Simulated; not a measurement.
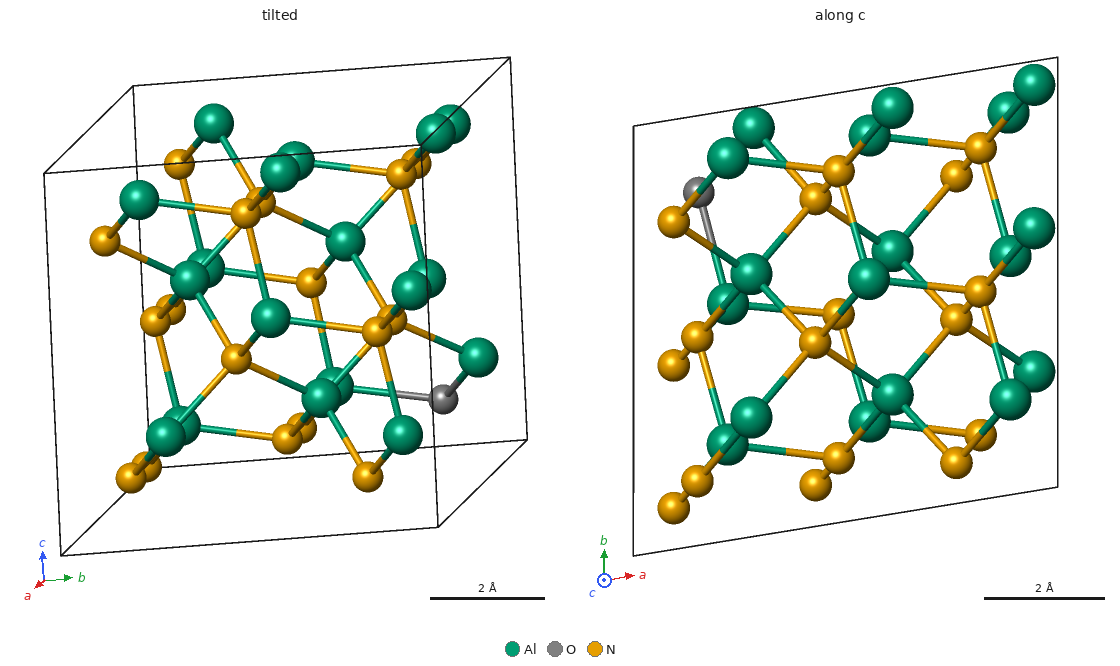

The figure gives a ball-and-stick picture of the atoms, viewed slightly off an axis and along the c axis. The box is the simulation cell; atoms on or close to its faces, edges and corners are drawn wherever they repeat.

Describe the crystal.

The stoichiometry is Al₁₈N₁₇O. The atoms follow space group R3m (No. 160); the Bravais lattice is rhombohedral (trigonal R). Cell content 18 Al, 17 N, 1 O; Z = 1. O bonds to four Al in a tetrahedral arrangement at about 1.9 Å. Each N has four Al in a tetrahedral arrangement at about 1.9 Å. Counting atoms within bonding range gives coordination numbers of Al 4. The bonds build a three-dimensional framework.

It derives from a structure listed in the Materials Project, repeated into a supercell with a point defect put in. The atoms were relaxed in a fixed cell with DFT PBEsol, scalar-relativistic, plane waves, PAW.

Time and hardware: the PBEsol relaxation behind this (36 atoms in its input) needed 26 s on 8 threads of Arm Neoverse V1, with a peak memory of 1.1 GiB. The host was shared with other jobs. The program was a development build.
